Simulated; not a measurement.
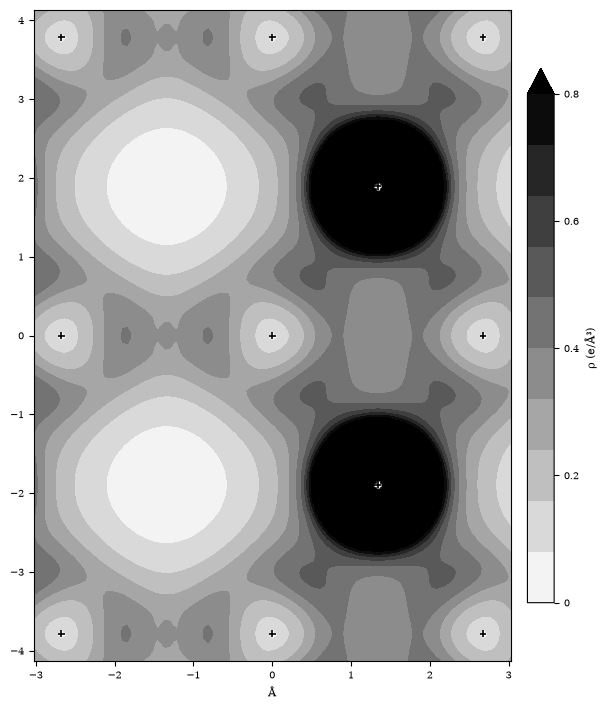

The valence pseudo-density on a plane through atoms (crosses mark nuclei in the plane).

Theory: DFT LDA, scalar-relativistic, plane waves, PAW.

Candidates:
A. AlGaAs$_{2}$, a = 3.97 Å, b = 3.97 Å, c = 19.46 Å, α = 90.00°, β = 90.00°, γ = 120.00°. Space group R3m; a cell that goes back to a database of computed crystals (as listed there, or changed since), not necessarily the ambient phase; PAW files of the earlier set (soft_1).
B. Si$_{2}$Ni, a = 5.35 Å, b = 5.35 Å, c = 5.35 Å, α = 90.00°, β = 90.00°, γ = 90.00°. Space group Fm-3m; computed without spin polarisation; PAW files of the earlier set (soft_1).

Question: Which system is this?

Answer: Candidate B: Si$_{2}$Ni on the (011) plane of the conventional cell, which holds Si and Ni. Si–Ni (2.32 Å): ρ is about 0.49 e/Å³ halfway.

Time and hardware: of two timed runs behind this (inputs of 3 to 4 atoms), the shorter needed 7.5 s of wall time and the longer 3.2 min, on 1 to 2 threads of Arm Neoverse N1. The hosts were shared, so the times are rough. The program was a development build.
